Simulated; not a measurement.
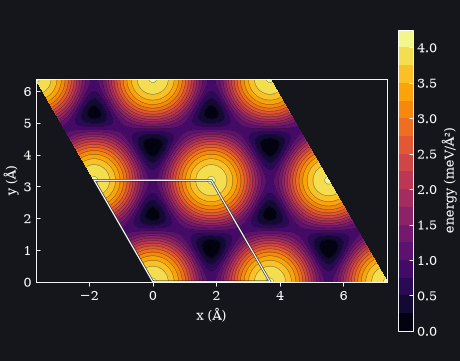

Energy landscape of a bilayer of two YCl sheets (8 atoms in the cell). The upper layer of a bilayer is slid over the lower one; relaxed at each slide: the heights of all atoms; the origin of the map has Cl5 above Cl4. Places are given modulo a cell vector. The map is drawn in real space over the plane of the slide. The grid has 6 × 6 points; 10 points were computed and 26 follow by symmetry. Energies are in meV/Å², from the lowest grid point. These are results of an electronic-structure code, DFT PBE+D3(BJ), scalar-relativistic, plane waves, PAW, not measurements. Settings: cutoff 420 eV, k-mesh 9×9×1, gaussian smearing 0.1 eV, no spin polarisation.

The picture shows filled contours, the outline of one cell of the 2 × 2 shown. Between grid points the surface is interpolated. 

Q: Where are the wells?

A: The lowest grid point is at (4/6, 2/6) of the cell vectors. There is a further well near (2/6, 4/6) of the cell vectors (0.11 meV/Å² above the lowest at that grid point). The highest grid point, (0/6, 0/6) of the cell vectors, lies 4.02 meV/Å² above the lowest. On the interpolated surface the easiest way out of the lowest well to the well at (2/6, 4/6) of the cell vectors passes a barrier of about 0.94 meV/Å². Facing atoms of the upper layer at the lowest point: Cl above Y of a deeper plane, the Y behind them above Cl; at the highest: Cl above Cl, the Y behind them above Y. The relaxed distance between the facing planes is 3.00 Å at the lowest and 3.55 Å at the highest point.

Grid values (meV/Å²):

```csv
"second ↓, first →",0/6,1/6,2/6,3/6,4/6,5/6
5/6,3.59,2.68,1.01,1.01,2.68,3.59
4/6,2.22,1.01,0.11,1.01,2.22,2.65
3/6,0.93,1.01,1.01,0.93,0.94,0.94
2/6,2.22,2.68,2.22,0.94,0.00,0.94
1/6,3.59,3.59,2.65,0.94,0.94,2.65
0/6,4.02,3.59,2.22,0.93,2.22,3.59
```

The input of one point:

```yaml
crystal:
  lattice:
    - [3.687637308, 0.0, 0.0]
    - [-1.843818654, 3.1935875887, 0.0]
    - [0.0, 0.0, 30.2242210848]
  atoms:
    - { symbol: Cl, position: [0.0, 0.0, 0.1488872116] }
    - { symbol: "Y", position: [0.3333333333, 0.6666666667, 0.207343789] }
    - { symbol: "Y", position: [0.6666666667, 0.3333333333, 0.300854598] }
    - { symbol: Cl, position: [0.0, 0.0, 0.3591125393] }
    - { symbol: Cl, position: [0.6666666667, 0.3333333333, 0.467441873] }
    - { symbol: "Y", position: [1.0, 1.0, 0.5256900804] }
    - { symbol: "Y", position: [1.3333333333, 0.6666666667, 0.6191642872] }
    - { symbol: Cl, position: [0.6666666667, 0.3333333333, 0.6776161236] }
basis:
  ecutwfc: 420
kpoints:
  mp_grid: { grid: [9, 9, 1] }
hamiltonian:
  xc: pbe
  dispersion: d3bj
scf:
  occupations: { method: gaussian, width: 0.1 }
output:
  forces: true
  eigenvalues: true
relax:
  adjacent_minimum: "off"
  f_tol: 0.003
  max_steps: 20
  constraints: [{ site: 0 }, { sites: [1, 2, 3, 4, 5, 6, 7], fix: xy }]
efield:
  axis: 3
  dipole_correction: true
  ramp_width: 0.04
```

Each point was launched as `dft run input.yaml --threads 1 --pin off --max-ram 3072MiB --backend cpu --events-out ev --progress --plain --runs-dir out`. The whole map (10 points run) took 16 min on 1 thread of AMD EPYC 9R45 96-Core Processor (Zen 5), on a shared host.
